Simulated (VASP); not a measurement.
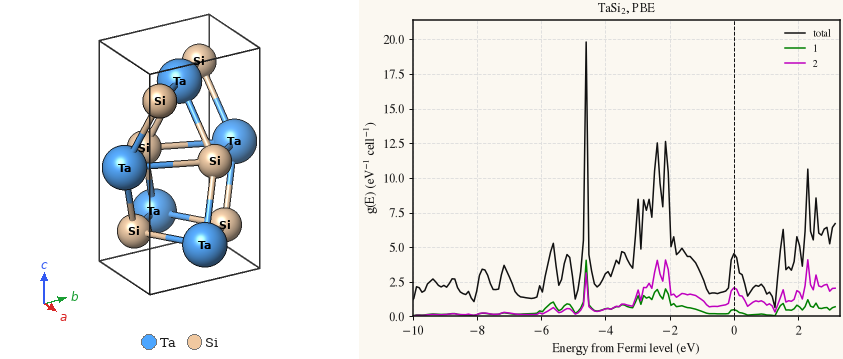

Density of states, beside the structure. Energies are counted from the Fermi level. The partial curves are projected inside the PAW spheres; the rest of the total lies in parts that aren't drawn and between the spheres.

Calculation on TaSi$_{2}$, space group P6_222 (No. 180), 9 atoms in the cell; a = 4.780 Å, c = 6.564 Å (hexagonal axes).

Level of theory: PBE, VASP PAW PBE potentials, release 64 (Ta_pv, Si), no spin polarisation, no spin-orbit coupling, 5×5×3 k mesh in the self-consistent step, 520 eV cutoff, Gaussian smearing of 0.02 eV; code VASP 6.6.1.

> Assign each number in the legend. The candidates: Si p, Ta d.

1 is Si p; 2 is Ta d.

> Metal or insulator, and how many states lie at the Fermi level?

It is a metal. The density of states is about 4.2 per eV and cell at the Fermi level (mean within 0.1 eV) and changes fast nearby: within 0.3 eV it runs from 1.8 to 4.5 per eV and cell.

The density of states was taken on a 8×8×5 mesh with the tetrahedron method. The cell's inner coordinates are idealised or old. Spin-orbit coupling is left out, which matters for Ta. The k mesh is thin for a metal, so its Fermi level is uncertain by some hundredths of an eV.

Timing: the VASP run behind this (9 atoms in its input) took 5.8 min of wall time on one MPI rank of AMD EPYC 7R43 (Zen 3). Launch command: `mpirun -np 1 vasp_std > vasp.out`. The host was shared with other jobs.
